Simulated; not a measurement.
System: NbP₂, space group C2/m (No. 12).

The given structure:
```cif
data_structure
_symmetry_space_group_name_H-M 'P 1'
_symmetry_Int_Tables_number 1
_cell_length_a 4.7318
_cell_length_b 4.7318
_cell_length_c 7.5585
_cell_angle_alpha 117.083
_cell_angle_beta 117.083
_cell_angle_gamma 40.741
_cell_volume 96.55
loop_
_atom_site_label
_atom_site_type_symbol
_atom_site_fract_x
_atom_site_fract_y
_atom_site_fract_z
_atom_site_occupancy
Nb1 Nb 0.84020 0.84020 0.79930 1
Nb2 Nb 0.15980 0.15980 0.20070 1
P1 P 0.59680 0.59680 0.90120 1
P2 P 0.40320 0.40320 0.09880 1
P3 P 0.13320 0.13320 0.52640 1
P4 P 0.86680 0.86680 0.47360 1
```

Input of one of the runs behind the figure:
```
crystal:
  lattice:
    - [4.4075698748, -1.6366092305, 0.0015603244]
    - [4.4075698748, 1.6366092305, 0.0015603244]
    - [-3.6497301442, 0.0, 6.5637041913]
  atoms:
    - { symbol: Nb, position: [0.8401605867, 0.8401605867, 0.7992551272] }
    - { symbol: Nb, position: [0.1598394133, 0.1598394133, 0.2007448728] }
    - { symbol: P, position: [0.5968330664, 0.5968330664, 0.9012260913] }
    - { symbol: P, position: [0.4031669336, 0.4031669336, 0.0987739087] }
    - { symbol: P, position: [0.1332273768, 0.1332273768, 0.5263881006] }
    - { symbol: P, position: [0.8667726232, 0.8667726232, 0.4736118994] }
basis:
  ecutwfc: 500
kpoints:
  mp_grid: { grid: [12, 12, 6] }
hamiltonian:
  xc: r2scan
scf:
  occupations: { method: gaussian, width: 0.1 }
output:
  forces: true
  stress: true
  eigenvalues: true
relax:
  adjacent_minimum: "off"
  f_tol: 0.008
  max_steps: 50
  cell: { stress_tol: 0.08, p_target: 2.0 }
```

Launched with:
```bash
dft run input.yaml --threads 1 --pin off --max-ram 2560MiB --backend cpu --events-out ev --progress --plain --runs-dir out
```

Calculation: volume, enthalpy and cell of a crystal along a series of hydrostatic pressures at zero temperature, keeping its symmetry; changes are against the given cell; the k mesh follows the cell and the gap; plane waves with PAW datasets, Γ-centred k mesh; energies extrapolated to zero smearing. Level: r2SCAN, no spin polarisation.

```tsv
setting	value
wave cutoff	500 eV
occupations	Gaussian
k mesh at zero pressure	12×12×6
smearing width at zero pressure	0.1 eV
```

The change of b equals the change of a.

Describe the result: the volume change, change of a, change of c and enthalpy change against applied pressure. The applied pressure takes the values −2, 0, 2, 5 GPa.

The volume change falls from 1.29 % at applied pressure −2 GPa to −2.93 % at 5 GPa. The change of a falls from 0.37 % at applied pressure −2 GPa to −0.85 % at 5 GPa. The change of c falls from 0.42 % at applied pressure −2 GPa to −0.94 % at 5 GPa. The enthalpy change rises from −0.2022 eV/atom at applied pressure −2 GPa to 0.4947 eV/atom at 5 GPa.

| applied pressure (GPa) | volume change (%) | change of a (%) | change of c (%) | enthalpy change (eV/atom) |
| --- | --- | --- | --- | --- |
| −2 | 1.29 | 0.37 | 0.42 | −0.2022 |
| 0 | 0.00 | 0.00 | 0.00 | 0.0000 |
| 2 | −1.21 | −0.35 | −0.40 | 0.1996 |
| 5 | −2.93 | −0.85 | −0.94 | 0.4947 |

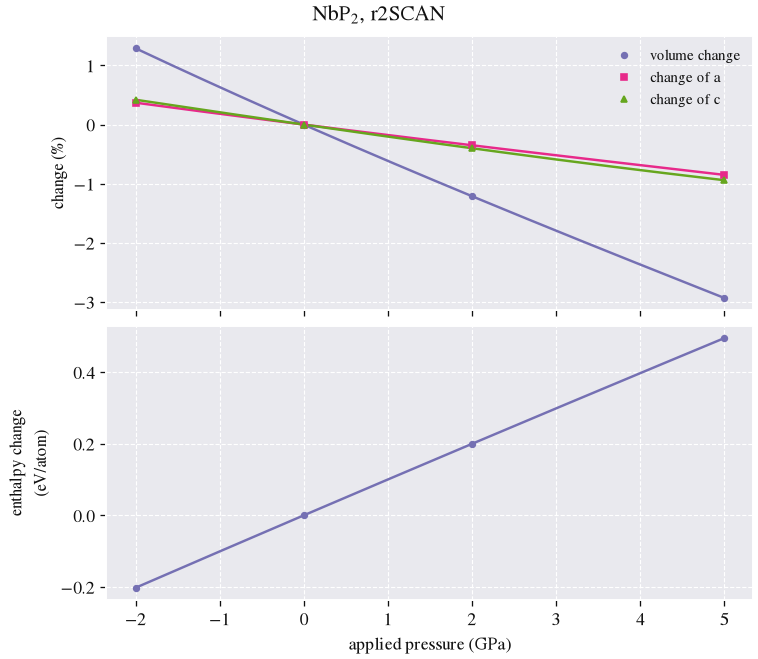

Run times: 4 timed runs behind this (inputs of 6 atoms) took 3.5 to 6.2 min of wall time each, on one thread of Intel Xeon 6975P-C (Granite Rapids) or Intel Xeon Platinum 8488C (Sapphire Rapids). Of these: r2SCAN cell relaxation, 3.5 min. The hosts were shared, and the program was a development build.
